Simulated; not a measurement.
# C: single-point calculation

The run: single-point calculation of C (Pnc2, 8 atoms in the cell). Method and program: DFT PBE, scalar-relativistic, plane waves, PAW, PAW set soft_1, no spin polarisation.

The structure derives from an entry of the Crystallography Open Database. Figures and captions count atoms from 1; the log counts them from 0 in places.

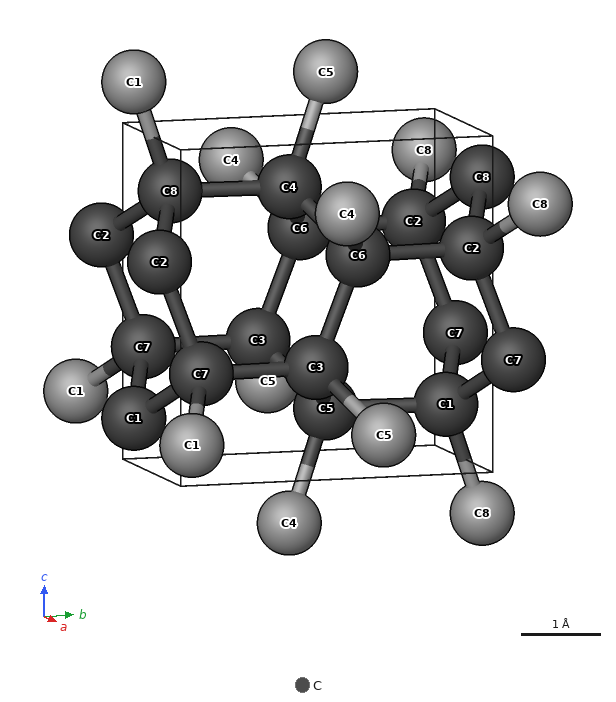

Figure 1. The input geometry (ball-and-stick view of the cell of the calculation, seen slightly off an axis; neighbours outside the cell are drawn fainter; atoms are numbered from 1 in the order of the input). An atom can appear more than once, as a periodic image.

## The input
```yaml
crystal:
  lattice:
    - [-2.5116408742, 0.0, 0.0]
    - [0.0, 0.0, -4.1802949113]
    - [0.0, -4.3502896045, 0.0]
  atoms:
    - { symbol: C, position: [0.5286665187, 0.9372685928, 0.1666666667] }
    - { symbol: C, position: [-0.0286665187, 0.9372685928, 0.6666666667] }
    - { symbol: C, position: [-0.0191110124, 0.4372685928, 0.3333333333] }
    - { symbol: C, position: [0.5191110124, 0.4372685928, 0.8333333333] }
    - { symbol: C, position: [0.4713334813, 0.5627314072, 0.1666666667] }
    - { symbol: C, position: [0.0286665187, 0.5627314072, 0.6666666667] }
    - { symbol: C, position: [0.0191110124, 0.0627314072, 0.3333333333] }
    - { symbol: C, position: [0.4808889876, 0.0627314072, 0.8333333333] }
basis:
  ecutwfc: 520.0
kpoints:
  mp_grid: { grid: [10, 6, 6] }
hamiltonian:
  xc: pbe
  pseudopotentials: { kind: paw, paw: { folder: soft_1 } }
scf:
  occupations: { method: gaussian, width: 0.05 }
output:
  forces: true
  stress: true
  eigenvalues: true
  write_density: true
  write_potential: true
  elf: true
  volumetric_format: npy
```

Run on 2 threads of Arm Neoverse N1, 98 GiB of memory available, shared host.

Launch command:
```bash
dft run input.yaml --threads 2 --pin off --max-ram 4096MiB --backend cpu --events-out ev --progress --plain --runs-dir out
```

## Output
```
Engine: dft, aarch64-unknown-linux-gnu
Pseudopotentials: kind: paw
Pseudopotential: C, paw, valence charge 4, recommended cutoff 420 eV (normal), [file]
Functional definition: PBE
  parameter kappa = 0.804
  parameter beta = 0.06672455060314922
  exchange = pbe_x(kappa = kappa, mu = beta*pi^2/3)
  correlation = pbe_c(beta = beta)
Crystal: 8 atoms, lattice volume = 45.675 Å³
Basis set: ecut = 520 eV, 1235 PW (Γ), exchange–correlation on 40×64×72 points (8 copies of the dense FFT grid, shifted against one another)
Bands: 24, of which v1, the nominal top of the filled ones, is band 16 counted from 1 (15 counted from 0)
Symmetry: 4 space group operations
Space group: Pnc2 (ITA 30), of the structure as read, at distance tolerance 3.6e-5 Å
k-points: 96 of 360 (time reversal used)
Non-local potential: C, projectors of the file, l = 0: 2, l = 1: 2, l = 2: 1
PAW form: soft (Blöchl's): semilocal exchange-correlation on the pseudo side does not see the compensation charge
PAW one-centre angular grid: C, 110 points (default); XC on 64 Gauss nodes
Initial density: superposition of atomic densities (chi_scale 0.1, normalization cell)
Initial wavefunctions: pseudopotential atomic-orbital guess
Functional: x = pbe(κ = 0.804, μ = 0.2195149727645171), c = pbe(β = 0.06672455060314922)
SCF iter   1: F=—  HF=-2008.025013 eV  |F-HF|=—  |Δ(HF+E_count)|=         —  Δρ=1.36e-1  dr2=6.01e0  ethr=3.10e-3  ⟨swp⟩=5.8  Hψ=10700  notcnv=0
preconditioner: auto → none  [insulator: Δε(μ)=4.358 eV  Ē_g=16.882 eV  σ=0.050 eV  W_gap=1.00  n_scr=10 (ndim 8)  ℏωp=31.1 eV  f_vac=0.000  D(μ)=0.00/eV (n_scr^D=0)  ε∞_Penn≈4.4]
SCF iter   2: F=—  HF=-2006.070132 eV  |F-HF|=—  |Δ(HF+E_count)|=    1.95e0  Δρ=5.45e-2  dr2=8.41e-1  ethr=3.10e-3  ⟨swp⟩=3.0  Hψ=5443  notcnv=0  defer=294
SCF iter   3: F=—  HF=-2005.868148 eV  |F-HF|=—  |Δ(HF+E_count)|=   2.02e-1  Δρ=6.03e-3  dr2=5.67e-3  ethr=2.63e-3  ⟨swp⟩=2.8  Hψ=3911  notcnv=0  defer=294
SCF iter   4: F=—  HF=-2005.870509 eV  |F-HF|=—  |Δ(HF+E_count)|=   2.36e-3  Δρ=1.65e-3  dr2=2.12e-3  ethr=1.77e-5  ⟨swp⟩=2.1  Hψ=3650  notcnv=0  defer=294
SCF iter   5: F=—  HF=-2005.869915 eV  |F-HF|=—  |Δ(HF+E_count)|=   5.94e-4  Δρ=3.01e-4  dr2=1.31e-5  ethr=6.61e-6  ⟨swp⟩=2.0  Hψ=3047  notcnv=0  defer=294
SCF iter   6: F=—  HF=-2005.869942 eV  |F-HF|=—  |Δ(HF+E_count)|=   2.66e-5  Δρ=8.17e-5  dr2=9.06e-7  ethr=4.10e-8  ⟨swp⟩=2.0  Hψ=3805  notcnv=0  defer=294
SCF iter   7: F=-2005.869943 eV  HF=-2005.869943 eV  |F-HF|=1.80e-8  |Δ(HF+E_count)|=   1.75e-6  Δρ=5.65e-6  dr2=2.64e-8  ethr=3.13e-10  ⟨swp⟩=15.8  Hψ=18651  notcnv=0
SCF 1 converged in 7 iterations: F = -2005.869943 eV  dr2 = 2.64e-8
  greatest PAW one-centre occupation: 0.646 electrons in one spin orbital (limit 2), on the C atom at site 5 (counted from 0), in its partial waves of l = 0
```

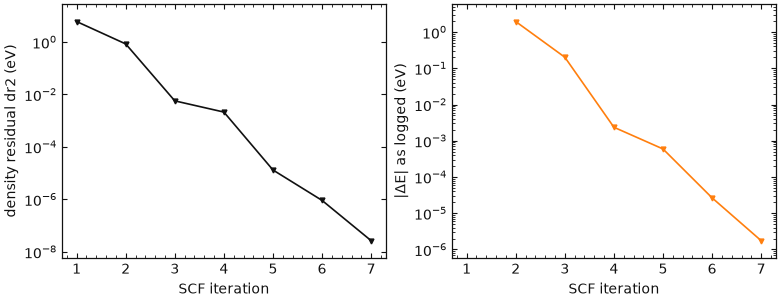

Figure 2. Convergence of the self-consistent field: density residual dr2 and size of the energy change against the SCF iteration. The residual falls at every step.

```
SCF converged after 7 iterations
Free energy (F): -2005.869943 eV
Harris-Foulkes:  -2005.869943 eV  (|F-HF|=1.80e-8)
Internal energy: -2005.869943 eV  (E = F + TS)
E sigma→0 (E₀):  -2005.869943 eV
Fermi energy:    15.203886 eV
--- Per-component energies (eV) ---
  E_band       = 137.900286
  E_kinetic    = 716.523460
  E_local      = -444.451199  (includes V_loc(G=0)·N_el)
  E_nonlocal   = 183.662984
  E_hartree    = 107.015875
  E_xc         = -381.120181
  E_vxc        = -470.665116  (∫ρ·V_xc dr)
  E_paw        = -799.455046  (= ΣΔE_a)
  E_vpaw       = -61.201193  (= ΣTr[D̂ρ^β])
  E_aug_tail   = 0.000015  (compensation charges beyond the density's cutoff)
  E_ewald      = -1388.045851
  E_smearing   = -0.000000  (= −TS)
  E_closure    = -0.000000  (closes the sum)
  Σ components = -2005.869943   (vs F -2005.869943, Δ=0.00e0)
--- Forces (eV/Å), atoms counted from 1 ---
  atom   1  C      2.30137186     0.05956998     0.04231670
  atom   2  C     -2.30137186     0.05956998     0.04231670
  atom   3  C     -0.79260494    -0.05957161     0.03984655
  atom   4  C      0.79260494    -0.05957161     0.03984655
  atom   5  C     -2.30137186     0.05956998    -0.04231670
  atom   6  C      2.30137186     0.05956998    -0.04231670
  atom   7  C      0.79260494    -0.05957161    -0.03984655
  atom   8  C     -0.79260494    -0.05957161    -0.03984655
  max |Σ_I F_I| component: 6.54e-6 eV/Å
--- Stress (GPa, compression-positive) ---
       -1.152697       0.000000       0.000000
        0.000000       0.644272       0.000000
        0.000000       0.000000       0.352604
  P = ⅓ Tr σ = -0.0519 GPa (-0.519 kbar)
--- Band table (eV; the first three rows and the last of 96) ---
  k-point 0: bands = ["-8.1905", "-2.9706", "-2.6523", "-1.1178", "-0.0816", "2.1653", "3.5601", "4.3304", "7.1519", "7.6599", "10.2473", "10.4557", "10.6206", "13.1288", "13.1910", "13.5646", "18.2956", "18.4653", "18.5098", "18.7966", "21.2976", "21.5001", "21.6792", "21.9054"]
  k-point 1: bands = ["-8.0186", "-4.0689", "-2.4974", "0.0786", "0.2023", "1.0918", "3.7707", "4.8705", "7.3050", "8.3656", "9.5994", "10.1176", "10.5454", "12.8354", "12.8759", "12.9365", "18.3113", "18.6278", "18.8913", "19.0902", "21.5885", "21.6214", "21.7040", "22.0265"]
  k-point 2: bands = ["-7.5046", "-5.4903", "-2.0341", "-0.2118", "0.5472", "1.7551", "3.3465", "6.8571", "7.6154", "7.7490", "9.3500", "9.7030", "10.9030", "11.1296", "12.1938", "12.3215", "18.3944", "18.6564", "19.6805", "19.8149", "21.1937", "21.4105", "22.4061", "23.2042"]
  k-point 95: bands = ["-1.4944", "-1.4944", "-1.4329", "-1.4329", "0.5058", "0.5058", "0.6427", "0.6427", "8.4656", "8.4656", "8.4787", "8.4787", "8.7553", "8.7553", "8.8246", "8.8246", "19.1687", "19.1687", "19.2877", "19.2877", "19.7894", "19.7894", "20.1192", "20.1192"]
```

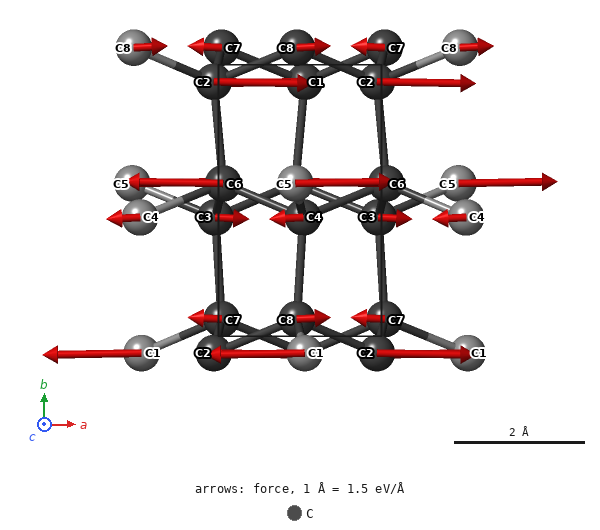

Figure 3. Forces on the atoms as red arrows (ball-and-stick view of the cell of the calculation, along the c axis; neighbours outside the cell are drawn fainter; atoms are numbered from 1 in the order of the input). The largest act on C1, C2, C5, C6 (2.30 eV/Å); C3, C4, C7, C8 (0.80 eV/Å). The geometry is not a stationary point of this energy.

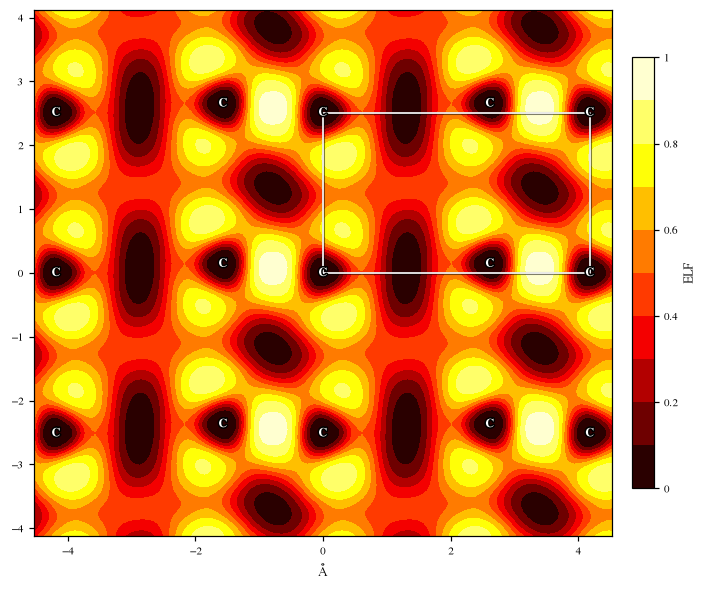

Figure 4. ELF on the (001) plane of the conventional cell. C–C (1.57 Å): the ELF peaks at about 0.95 between the atoms, which marks a covalent bond. The plotted fields are those of the smooth pseudo-waves, so they aren't physical inside the PAW spheres.

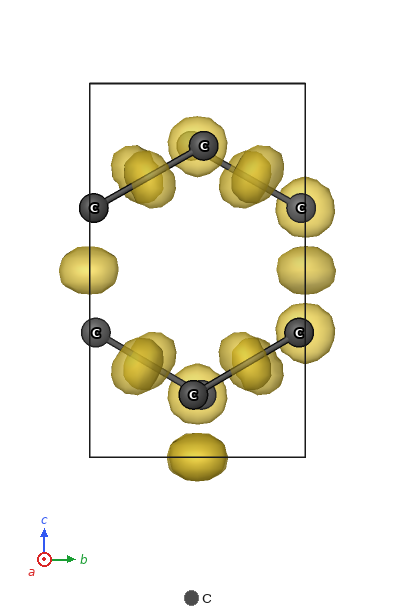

Figure 5. Isosurface of the ELF at 0.85 (yellow), seen along the a axis. Core shells and regions of very low density are left out. Sticks mark near contacts. The outline is the cell set on symmetry axes. The ELF exceeds this value in 16 regions between bonded C–C atoms (shared pairs), counted in one cell of 8 atoms. Along the contacts the grid gives the following. C–C (1.52 Å): the ELF peaks at about 0.95 between the atoms, which marks a shared electron pair. C–C (1.57 Å): the ELF peaks at about 0.95 between the atoms, as expected for localised, shared-pair bonding.

## Key numbers

| quantity | value |
| --- | --- |
| outcome | converged |
| space group (tolerance 0.01 Å) | Pnc2 (30) |
| electrons treated | 32 |
| free energy | −2005.8699 eV |
| Fermi energy | 15.204 eV |
| gap on the k-point mesh | 3.28 eV |
| pressure | −0.05 GPa |
| largest force (length of the vector) | 2.303 eV/Å |
| wall time | 18 s (CPU time 35 s) |
| peak memory | 0.41 GiB |
